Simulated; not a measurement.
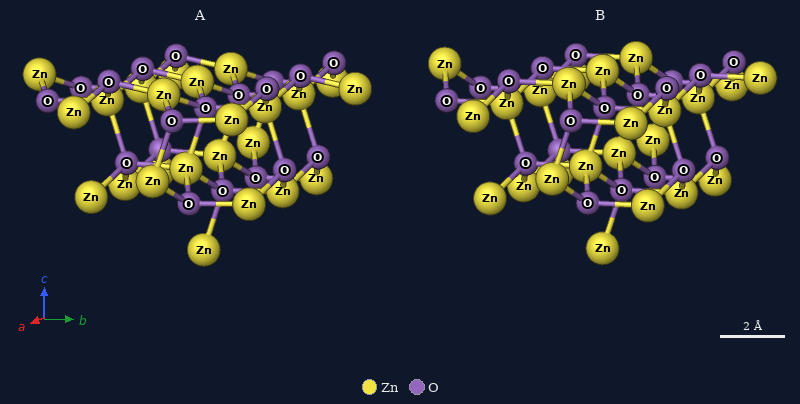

Two geometries of a slab of composition ZnO (cut from the P6_3mc phase), drawn at one scale. One is the start of a relaxation, the other its converged end. The picture is a ball-and-stick view of the atoms within 5.8 Å of the atom that moves most (axes of the 2 × 2 repeat of the cell, outlined in the plane, without the vacuum (origin shifted)), seen slightly off an axis.

All numbers below come from an electronic-structure code, DFT PBE, scalar-relativistic, plane waves, PAW. (plane-wave cutoff 420 eV; k-point mesh 8 × 5 × 1; occupations gaussian; smearing width 0.05 eV; no spin polarisation; dipole correction; atoms relaxed in a fixed cell; force threshold 0.02 eV/Å; at most 60 steps)

Which one is relaxed?

Answer. Structure A is the relaxed one. Case: (1 0 0) slab, atoms relaxed. The slab is the (1 0 0) face of ZnO. The largest moves relative to the structure's centre, 0.39 Å, are those of Zn atoms. By element the largest moves are Zn 0.39 Å, O 0.04 Å. The cell doesn't change. Some distances before and after: O–Zn 2.007 → 1.863 Å, O–Zn 1.999 → 2.097 Å, O–Zn 1.999 → 1.931 Å, O–Zn 1.999 → 2.066 Å. Among the angles between lasting bonds that change: Zn–O–Zn 110.3° → 99.1°, O–Zn–O 108.7° → 118.9°, Zn–O–Zn 110.3° → 116.2°. After 4 accepted moves (5 points after the start) the energy has fallen by 0.752 eV per cell of the calculation. The largest force component goes from 1.4 to 0.015 eV/Å. The line search rejected the trial step at point 4 of the run, counted from 0.

Timing: the PBE relaxation behind this (16 atoms in its input) took 1.9 min of wall time on 4 threads of Arm Neoverse V2, with a peak memory of 1.3 GiB. Launch command: `dft run input.yaml --threads 4 --pin off --max-ram 8192MiB --backend cpu --events-out ev --progress --plain --runs-dir out`. The host was shared, so the time is rough. The program was a development build.
